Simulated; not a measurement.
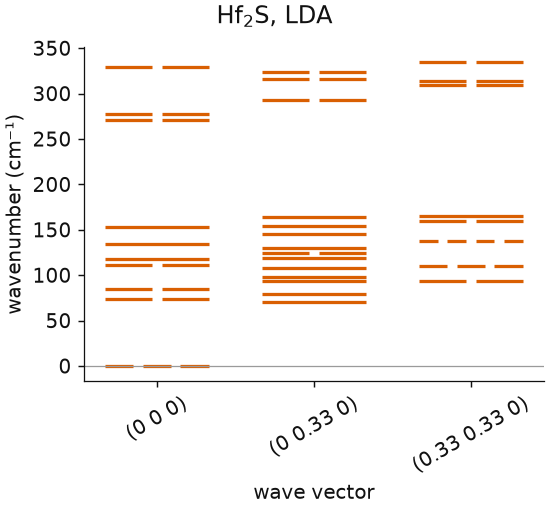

The plot gives the computed phonon frequencies at several wave vectors (in fractions of the reciprocal vectors of the given cell) for Hf₂S, space group P6_3/mmc (No. 194). Imaginary frequencies are drawn as negative.

Starting cell:
```yaml
crystal:
  lattice:
    - [3.31283, 0.00000, 0.00000]
    - [-1.65641, 2.86899, 0.00000]
    - [0.00000, 0.00000, 11.60632]
  atoms:
    - { symbol: Hf, position: [0.66667, 0.33333, 0.89883] }
    - { symbol: Hf, position: [0.33333, 0.66667, 0.39883] }
    - { symbol: Hf, position: [0.66667, 0.33333, 0.60117] }
    - { symbol: Hf, position: [0.33333, 0.66667, 0.10117] }
    - { symbol: S, position: [0.00000, 0.00000, 0.75000] }
    - { symbol: S, position: [0.00000, 0.00000, 0.25000] }
```

Computed with an electronic-structure code: harmonic phonon frequencies at the irreducible points of a q mesh with atoms at rest in the given cell, q in fractions of the reciprocal cell vectors, no long-range term at q = 0, imaginary frequencies are negative, the first points where there are many; plane waves with PAW datasets. Level: LDA, no spin polarisation.

wave cutoff 420 eV; k mesh 12×12×4; occupations Fermi–Dirac; smearing width 0.15 eV; pressure 0 GPa; phonon method linear response; q mesh 3×3×1.

Are there unstable modes?

No frequency is imaginary, so the structure is stable to these displacements at the wave vectors computed.

What is the highest frequency?

The highest mode among the wave vectors computed lies at 334.5 cm⁻¹, at (0.33 0.33 0).

Caveats: metal sensitive to the k mesh.

The LDA phonon run behind this needed 28 min (wall time) on 4 threads of Intel Xeon at 2.5 GHz (Skylake/Cascade Lake), with a peak memory of 5.9 GiB. The command was `dft run input.yaml --threads 4 --pin off --max-ram 12288MiB --backend cpu --events-out ev --progress --plain --runs-dir out`. The host was shared with other jobs. The program was a development build.
